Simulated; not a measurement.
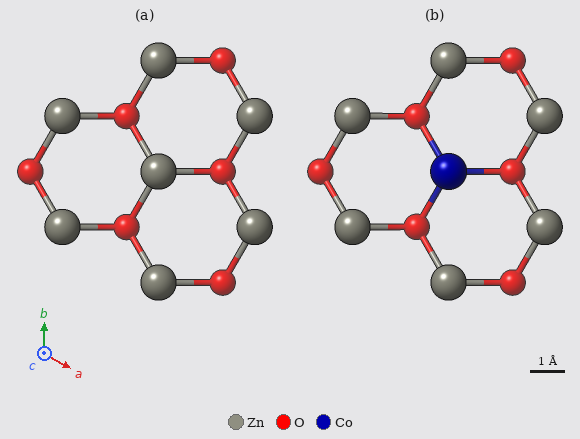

Left: perfect ZnO. Right: the same region with one point defect, after relaxing the atoms in a supercell of 36 sites. The picture is a ball-and-stick view of the atoms within 4.6 Å of one point, in a slice 3.4 Å thick across the line of sight, seen along the c axis.

All numbers below come from DFT PBE, scalar-relativistic, plane waves, PAW. Set-up: plane-wave cutoff 420 eV; k-point mesh 2 × 2 × 2; occupations gaussian; smearing width 0.01 eV; mesh shifted by (0.5, 0.5, 0.5); collinear spin. The cell is small and the k-mesh coarse, so the numbers are rough. The axes drawn are those of the host's conventional cell.

**What kind of defect was made?**

A zinc atom is replaced by cobalt.

The charge state of the cell is 0.

**What does the relaxation do around it?**

In the host the Zn atom has 4 O at 2.00 to 2.01 Å; the Co atom ends with 4 O at 1.99 to 2.00 Å. The cell's net moment is 3.00 μB.

Wall-clock times with 36 atoms in the input, where recorded: PBE single point, 4.3 s; PBE relaxation, 74 s. They ran on 4 threads of Intel Xeon 6975P-C (Granite Rapids). The times give a sense of scale, and aren't a controlled comparison. The machines were shared, so the times are rough. The program was a development build.
